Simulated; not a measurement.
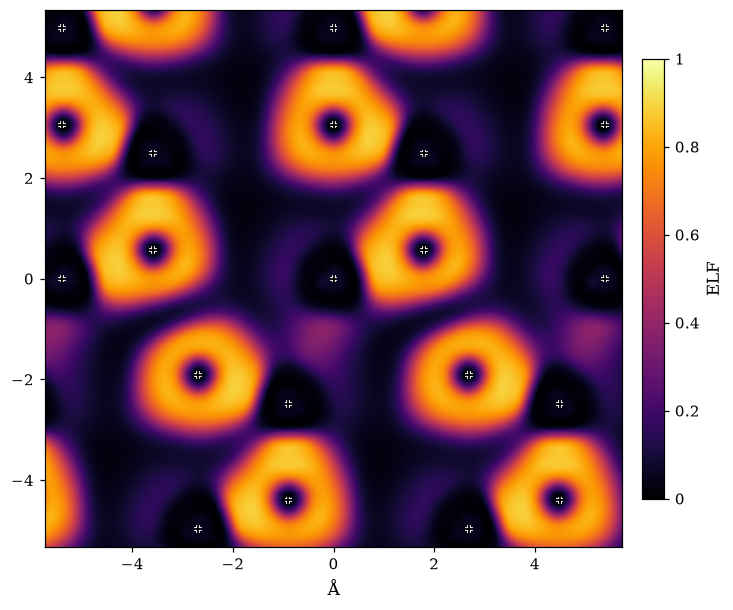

The ELF on a plane through atoms (crosses mark nuclei in the plane).

Computed with an electronic-structure code, DFT LDA, scalar-relativistic, plane waves, PAW.

Candidates:
A. AlN, a = 5.39 Å, b = 3.11 Å, c = 10.31 Å, α = 90.00°, β = 105.14°, γ = 90.00°. Space group Cm; not relaxed (largest force 1.5 eV/Å); computed pressure about −5 GPa in this cell.
B. Sc₂Al, a = 4.89 Å, b = 4.89 Å, c = 6.16 Å, α = 90.00°, β = 90.00°, γ = 120.00°. Space group P6₃/mmc; a cell that goes back to a database of computed crystals (as listed there, or changed since), not necessarily the ambient phase; computed pressure about −5 GPa in this cell.

Which candidate gave the map?

Answer. Candidate A: AlN on the (010) plane of the conventional cell, which holds Al and N. Al–N (1.89 Å): the ELF peaks at about 0.90 in the valence shell of N, 0.8 Å from its nucleus, and is about 0.85 at the midpoint.

Of two timed runs behind this (LDA single point; inputs of 6 to 8 atoms), the shorter took 10 s of wall time and the longer 17 s, on 1 to 2 threads of Intel Xeon Platinum 8259CL (Skylake/Cascade Lake). The hosts were shared with other jobs. The program was a development build.
